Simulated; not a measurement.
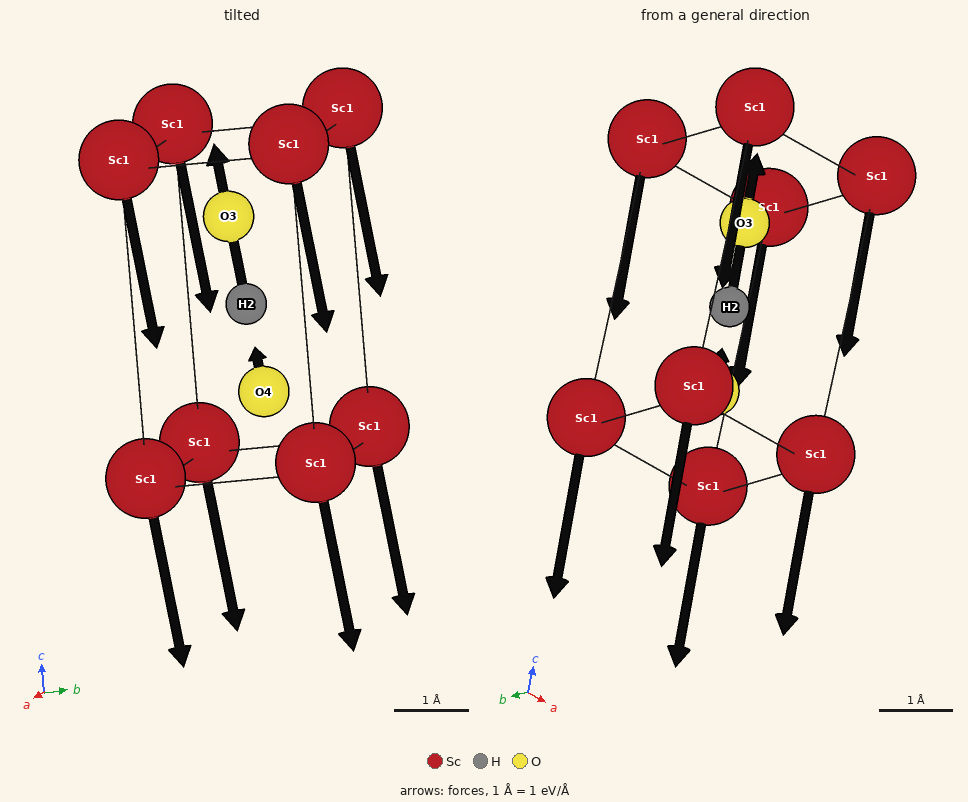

Drawn in the spheres-only manner and seen slightly off an axis and from a general direction. The cell (the run's own, in a reduced setting) is outlined; an atom on or near a face, edge or corner is repeated at each equivalent position. The arrows are the computed forces on the atoms.

System: ScHO$_{2}$. All computed values are from the program, DFT PBEsol, scalar-relativistic, plane waves, PAW. Settings: a basis cut at 420 eV, k-points about 0.25 Å⁻¹ apart, Gaussian smearing of 0.02 eV, no spin polarisation.

Q: Could this be the end point of a relaxation?

A: No. The atoms still feel forces of up to about 2.1 eV/Å, far above a usual threshold of 0.01 to 0.03 eV/Å.

Q: Find the atom with the largest force.

A: Sc1, about 2.1 eV/Å.

Starting structure: a structure listed in the Materials Project. The cell was then strained or its atoms displaced on purpose. It was the input of a calculation with the program.

The PBEsol single point behind this (4 atoms in its input) needed 8.8 s of wall time on one thread (processor not recorded). The program was a development build.
